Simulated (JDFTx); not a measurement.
# Energy of LiF along an even scaling of the cell

System: LiF (Fm-3m, 2 atoms in the cell).
Method: Kohn-Sham DFT of a periodic cell, PBEsol, PseudoDojo-SR-PBEsol-0.4.1-standard, no spin polarisation (JDFTx 1.7.0 (patched build)).

The 7 runs differ only in the geometry, by an even scaling of the cell at fixed fractional positions. The structure derives from an entry of the Crystallography Open Database.

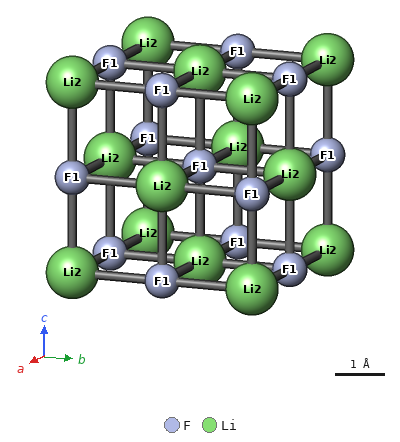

Figure 1. The structure of run 4 (ball-and-stick view of the cell 4 times as large as that of the calculation, set on its symmetry axes, seen slightly off an axis; atoms are numbered from 1 in the order of the input). An atom can appear more than once, as a periodic image.

**Input of run 4**
```
lattice \
    0.0000000000     3.8059084150     3.8059084150 \
    3.8059084150     0.0000000000     3.8059084150 \
    3.8059084150     3.8059084150     0.0000000000
coords-type Lattice
ion F      0.5000000000     0.5000000000     0.5000000000 1
ion Li     0.0000000000     0.0000000000     0.0000000000 1

ion-species pseudo/F.upf
ion-species pseudo/Li.upf
elec-cutoff 42 336
elec-ex-corr gga-PBEsol
kpoint-folding 11 11 11
elec-smearing Fermi 0.0018374661
elec-n-bands 10
electronic-SCF nIterations 100 energyDiffThreshold 1e-09
electronic-minimize nIterations 30 energyDiffThreshold 1e-7
forces-output-coords Cartesian

dump-name run.$VAR
dump End Ecomponents EigStats BandEigs Kpoints Forces Stress
```

Command:
```bash
jdftx -c 1 -i LiF.in -o LiF.out
```

Lattice vectors (Å) and fractional positions of run 4:
```
   0.000000    2.014000    2.014000
   2.014000    0.000000    2.014000
   2.014000    2.014000    0.000000
F   0.500000  0.500000  0.500000
Li  0.000000  0.000000  0.000000
```

Run 5 differs from it as follows:
```diff
-    0.0000000000     3.8059084150     3.8059084150 \
-    3.8059084150     0.0000000000     3.8059084150 \
-    3.8059084150     3.8059084150     0.0000000000
+    0.0000000000     3.8311138411     3.8311138411 \
+    3.8311138411     0.0000000000     3.8311138411 \
+    3.8311138411     3.8311138411     0.0000000000
```

**Results, with one run withheld**

```tsv
run	volume per atom (Å³)	free energy per atom, from the lowest run given (meV)	pressure (GPa)	gap on the mesh (eV)
1	7.679	3.33	3.34	9.51
2	7.842	0.82	1.59	9.31
3	8.006	0.00	0.01	9.12
4	8.169	0.70	−1.40	8.94
5	8.333	?	?	?
6	8.496	6.09	−3.82	8.61
7	8.659	10.50	−4.85	8.45
```

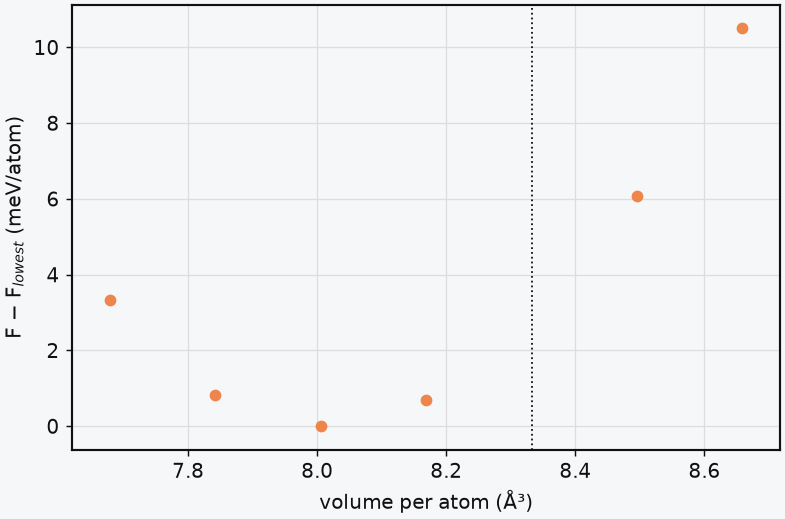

Figure 2. Free energy per atom of the runs given; the dotted line marks run 5.

Fit the runs given and predict run 5.

A cubic polynomial in V^(−2/3) (the Birch–Murnaghan form), fitted to the 6 runs given, misses them by under 0.01 meV per atom. With x = V^(−2/3) − 0.24733 Å⁻², it reads F = 0.40264 − 326.08 x + 65619 x² + 22552 x³ (meV per atom). At run 5 it gives 2.79 meV per atom, and the run itself gives 2.78. The slope of the fit gives a pressure −dF/dV of −2.67 GPa there, and the run prints −2.67 GPa. The fit has its minimum at 8.009 Å³ per atom, where V d²F/dV² gives 73 GPa: the bulk modulus at this level, since symmetry fixes the shape and the positions. The gap on the mesh goes, without turning, from 9.51 eV in run 1 to 8.45 eV in run 7; run 5 has 8.77 eV. These are gaps of this functional on this mesh, which can miss the band edges; they aren't the measured gap.

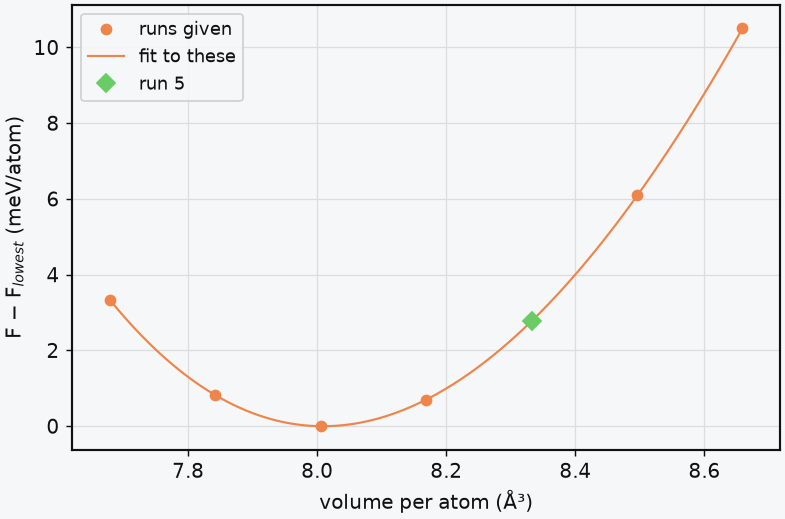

Figure 3. The fit and the withheld run.

**Some lines of the output (run 5)**
```
[...]
unit cell volume = 112.462
     Etot =      -31.2662045636088202
        F =      -31.2662045636088202
	HOMO-LUMO gap: +0.322302
	Optical gap  : +0.322302 at state 0 ( [ +0.000000 +0.000000 +0.000000 ] spin 0 )
```

Run times: 7 timed runs behind this (PBEsol equation of state; inputs of 2 atoms) needed 17 to 29 s of wall time each (median 18 s), on one thread of Arm Neoverse V2. The hosts were shared with other jobs, which can slow a run.
